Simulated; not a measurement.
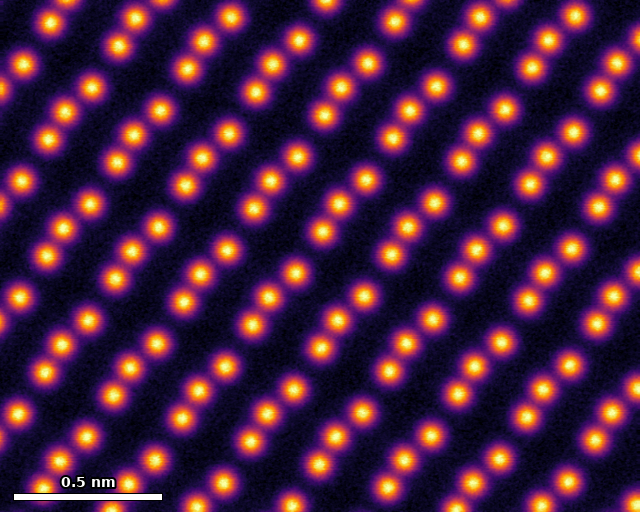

HAADF-like image of Te (P3_221, No. 154). Simulated incoherent Z contrast: every atom adds Z^1.8 spread by a probe of 0.59 Å full width; channelling and multiple scattering are left out. The probe carries 15 % of its weight in a tail 2.5 times as wide. The display is stretched by a gamma of 0.65; percentages refer to the linear signal. Shot noise and a slight drift were added. Structure: the end point of a relaxation with DFT PBEsol, scalar-relativistic, plane waves, PAW.

```
CELL_PARAMETERS angstrom
4.32118 0.00000 0.00000
-2.16059 3.74225 0.00000
0.00000 0.00000 5.95200
ATOMIC_POSITIONS crystal
Te 0.28361 0.00000 0.16667
Te 0.00000 0.28361 0.83333
Te 0.71639 0.71639 0.50000
```

Question: Which beam direction gives this image, [211], [310], [201] or [102]? (Directions equivalent by symmetry count as one.)

Answer: [201]. The projected cells are 3.18 × 3.18 Å, 94° for [211]; 1.41 × 5.95 Å, 90° for [310]; 2.45 × 3.94 Å, 108° for [201]; 2.03 × 3.74 Å, 90° for [102], and the image repeats as the [201] one does.

Timing: the PBEsol cell relaxation behind this (3 atoms in its input) took 41 s on one thread (processor not recorded). The program was a development build.
